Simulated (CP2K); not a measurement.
# Energy of NiSi₂ along an even scaling of the cell

System: NiSi₂ (Fm-3m, 3 atoms in the cell).
Method: Kohn-Sham DFT of a periodic cell, LDA, GTH-PADE with UZH-TZVP basis (short-range sets on d metals), spin-polarised (CP2K 2026.2).

The 6 runs differ only in the geometry, by an even scaling of the cell at fixed fractional positions. The structure derives from an entry of the Crystallography Open Database.

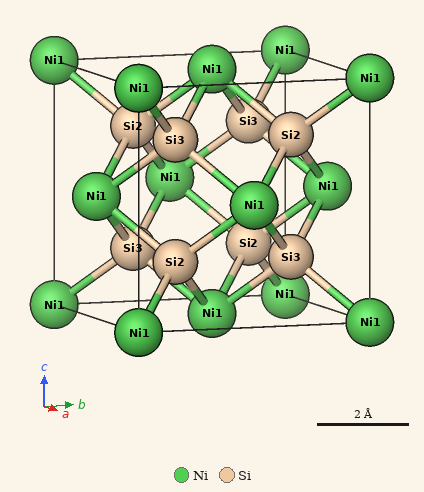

Figure 1. The structure of run 4 (ball-and-stick view of the cell 4 times as large as that of the calculation, set on its symmetry axes, seen slightly off an axis; atoms are numbered from 1 in the order of the input). An atom can appear more than once, as a periodic image.

## Input of run 4
```
&GLOBAL
  PROJECT si2ni_eos
  RUN_TYPE ENERGY_FORCE
  PRINT_LEVEL LOW
&END GLOBAL
&FORCE_EVAL
  METHOD QS
  STRESS_TENSOR ANALYTICAL
  &DFT
    BASIS_SET_FILE_NAME BASIS_MOLOPT_UCL
    BASIS_SET_FILE_NAME BASIS_MOLOPT_UZH
    POTENTIAL_FILE_NAME GTH_POTENTIALS
    UKS T
    MULTIPLICITY 3
    WFN_RESTART_FILE_NAME previous-RESTART.kp
    &MGRID
      CUTOFF 600
      REL_CUTOFF 60
      NGRIDS 5
    &END MGRID
    &QS
      METHOD GPW
      EPS_DEFAULT 1.0E-9
    &END QS
    &KPOINTS
      SCHEME MONKHORST-PACK 9 9 9
      GAMMA_CENTERED T
      SYMMETRY T
      SYMMETRY_BACKEND SPGLIB
    &END KPOINTS
    &SCF
      SCF_GUESS RESTART
      EPS_SCF 1.0E-6
      MAX_SCF 150
      ADDED_MOS 15 17
      CHOLESKY OFF
      EPS_EIGVAL 1.0E-7
      &DIAGONALIZATION ON
        ALGORITHM STANDARD
      &END DIAGONALIZATION
      &MIXING ON
        METHOD PULAY_MIXING
        ALPHA 0.4
        BETA 1.5
        NBUFFER 6
      &END MIXING
      &SMEAR ON
        METHOD FERMI_DIRAC
        ELECTRONIC_TEMPERATURE [K] 300.557
      &END SMEAR
    &END SCF
    &XC
      &XC_FUNCTIONAL
        &LDA_X
        &END LDA_X
        &LDA_C_PW
        &END LDA_C_PW
      &END XC_FUNCTIONAL
    &END XC
    &PRINT
      &KPOINTS ON
      &END KPOINTS
      &MULLIKEN ON
      &END MULLIKEN
      &MO ON
        ENERGIES T
        OCCUPATION_NUMBERS T
        &EACH
          QS_SCF 0
        &END EACH
        ADD_LAST NUMERIC
      &END MO
    &END PRINT
  &END DFT
  &SUBSYS
    &CELL
      A 3.8479353562 0.0000000000 0.0000000000
      B 1.9239676781 3.3324097706 0.0000000000
      C 1.9239676781 1.1108032568 3.1418260619
      PERIODIC XYZ
    &END CELL
    &COORD
      Ni  0.0000000000 0.0000000000 0.0000000000
      Si  5.7719030343 3.3324097705 2.3563695464
      Si  1.9239676781 1.1108032568 0.7854565155
    &END COORD
    &KIND Ni
      BASIS_SET TZVP-MOLOPT-SR-GTH-q18
      POTENTIAL GTH-PADE-q18
      MAGNETIZATION 1.0
    &END KIND
    &KIND Si
      BASIS_SET TZVP-MOLOPT-PBE-GTH-q4
      POTENTIAL GTH-PADE-q4
    &END KIND
    &PRINT
      &ATOMIC_COORDINATES ON
      &END ATOMIC_COORDINATES
      &CELL ON
      &END CELL
    &END PRINT
  &END SUBSYS
  &PRINT
    &FORCES ON
    &END FORCES
    &STRESS_TENSOR ON
    &END STRESS_TENSOR
  &END PRINT
&END FORCE_EVAL
```

Command:
```bash
OMP_NUM_THREADS=1 cp2k.psmp -i si2ni_eos.inp -o si2ni_eos.out
```

Lattice vectors (Å) and fractional positions of run 4:
```
   3.847935    0.000000    0.000000
   1.923968    3.332410    0.000000
   1.923968    1.110803    3.141826
Ni  0.000000  0.000000  0.000000
Si  0.750000  0.750000  0.750000
Si  0.250000  0.250000  0.250000
```

Run 2 differs from it as follows:
```diff
-      A 3.8479353562 0.0000000000 0.0000000000
-      B 1.9239676781 3.3324097706 0.0000000000
-      C 1.9239676781 1.1108032568 3.1418260619
+      A 3.7709559089 0.0000000000 0.0000000000
+      B 1.8854779544 3.2657436137 0.0000000000
+      C 1.8854779544 1.0885812045 3.0789726064
-      Si  5.7719030343 3.3324097705 2.3563695464
-      Si  1.9239676781 1.1108032568 0.7854565155
+      Si  5.6564338633 3.2657436137 2.3092294548
+      Si  1.8854779544 1.0885812046 0.7697431516
```

## Results, with one run withheld

| run | volume per atom (Å³) | free energy per atom, from the lowest run given (meV) | pressure (GPa) |
| --- | --- | --- | --- |
| 1 | 12.376 | 5.17 | 5.09 |
| 2 | 12.639 | ? | ? |
| 3 | 12.902 | 0.00 | −1.77 |
| 4 | 13.429 | 15.68 | −7.58 |
| 5 | 13.692 | 30.17 | −10.08 |
| 6 | 13.956 | 48.61 | −12.33 |

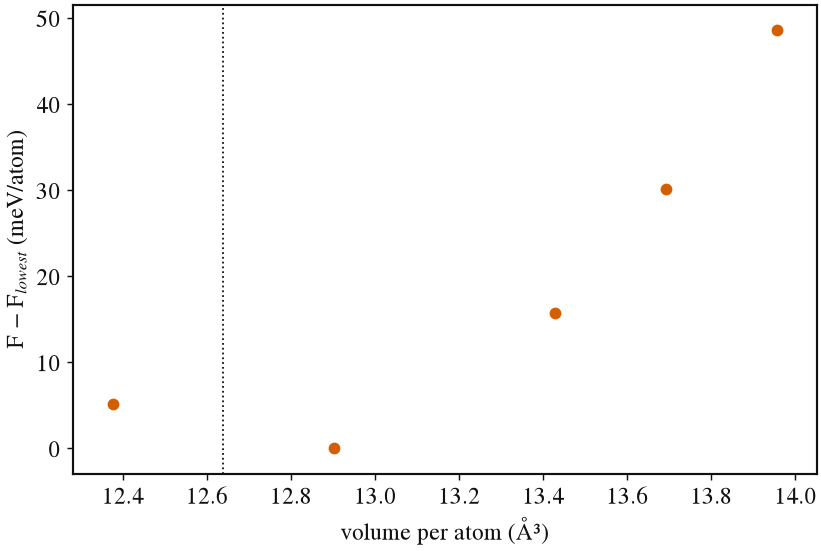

Figure 2. Free energy per atom of the runs given; the dotted line marks run 2.

Estimate the energy of run 2 from the others.

A cubic polynomial in V^(−2/3) (the Birch–Murnaghan form), fitted to the 5 runs given, misses them by at most 0.01 meV per atom. With x = V^(−2/3) − 0.17859 Å⁻², it reads F = 8.2542 − 3975 x + 4.368e+05 x² − 3.8382e+05 x³ (meV per atom). At run 2 it gives −0.27 meV per atom, and the run itself gives −0.22. The slope of the fit gives a pressure −dF/dV of 1.52 GPa there, and the run prints 1.53 GPa. The fit has its minimum at 12.756 Å³ per atom, where V d²F/dV² gives 162 GPa: the bulk modulus at this level, since symmetry fixes the shape and the positions.

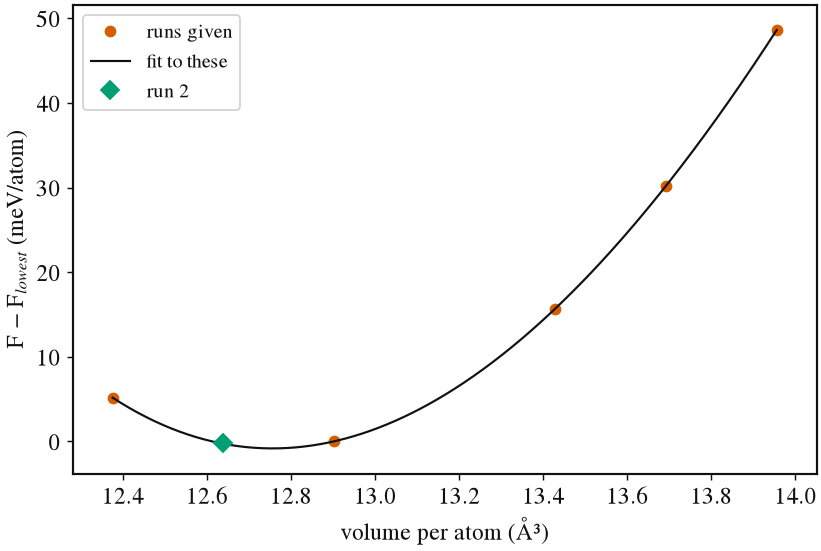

Figure 3. The fit and the withheld run.

## Some lines of the output (run 2)
```
[...]
 CELL_REF| Volume [angstrom^3]:                                        37.917471
                        Smear method:                                FERMI_DIRAC
  Step     Update method      Time    Convergence         Total energy    Change
  Fermi energy:                                                 0.41289506473092
  Total energy:                                              -177.21843514220342
  Total energy (extrapolated to T->0):                       -177.21838740146137
 MO| E(Fermi):            0.412895 a.u.         11.235446 eV
 MO| Band gap:            0.000000 a.u.          0.000003 eV
 MO| Band gap:            0.005376 a.u.          0.146295 eV
 MO| Band gap:            0.008507 a.u.          0.231495 eV
 MO| Band gap:            0.008258 a.u.          0.224723 eV
 MO| Band gap:            0.011179 a.u.          0.304207 eV
 MO| Band gap:            0.005206 a.u.          0.141671 eV
 MO| Band gap:            0.004468 a.u.          0.121569 eV
```

Time and hardware: 6 timed runs behind this (LDA single point; inputs of 3 atoms) took 91 s to 1.7 min of wall time each (median 97 s), on one thread of Arm Neoverse V2. The hosts were shared, so the times are rough.
